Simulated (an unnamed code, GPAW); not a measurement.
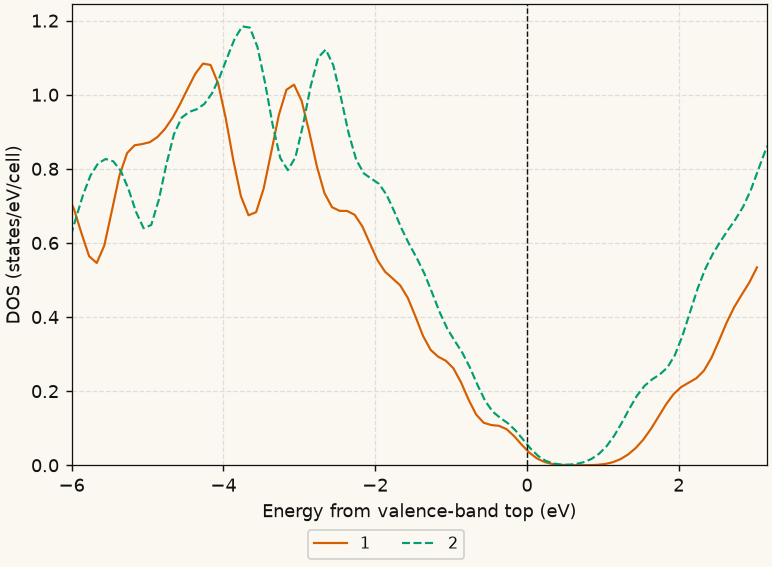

Total densities of states of zincblende BP, space group F-43m (No. 216), 2 atoms in the primitive cell (cubic a = 4.538 Å), by two methods on the same cell. The DOS curves are built from the levels of the k mesh with Gaussians 0.55 eV wide, which also blur the band edges; ripples of that width can come from the mesh. Each is counted from its own valence-band top.

Which curve is which? The methods: PBEsol (unnamed code), TASK (GPAW).

Answer. 1 is TASK (GPAW); 2 is PBEsol (unnamed code). TASK (GPAW) gives a gap of 1.49 eV and PBEsol (unnamed code) gives a gap of 1.13 eV.

Settings. TASK (GPAW): GPAW PAW data sets (gpaw-data 1.2.1), no spin polarisation, no spin-orbit coupling, 10×10×10 k mesh, 800 eV cutoff, Fermi-Dirac smearing of 0.05 eV (GPAW 26.7.0). PBEsol (unnamed code): unnamed-code PAW, no spin polarisation, no spin-orbit coupling, 10×10×10 k mesh, 420 eV cutoff, Fermi-Dirac smearing of 0.05 eV (unnamed code).

Gaps are the smallest over all k points computed. The two runs differ in program as well. The cell is at −2 GPa in PBEsol (unnamed code) and 9 GPa in TASK (GPAW). The PAW data sets were made with another functional. LDA, GGA and most meta-GGA functionals understate gaps.

Wall-clock times with 2 atoms in the input: PBEsol band structure in the unnamed code, 1.1 s on 2 threads of Intel Xeon Platinum 8375C (Ice Lake). The times give a sense of scale. The hosts were shared, so the times are rough. The unnamed code was a development build.
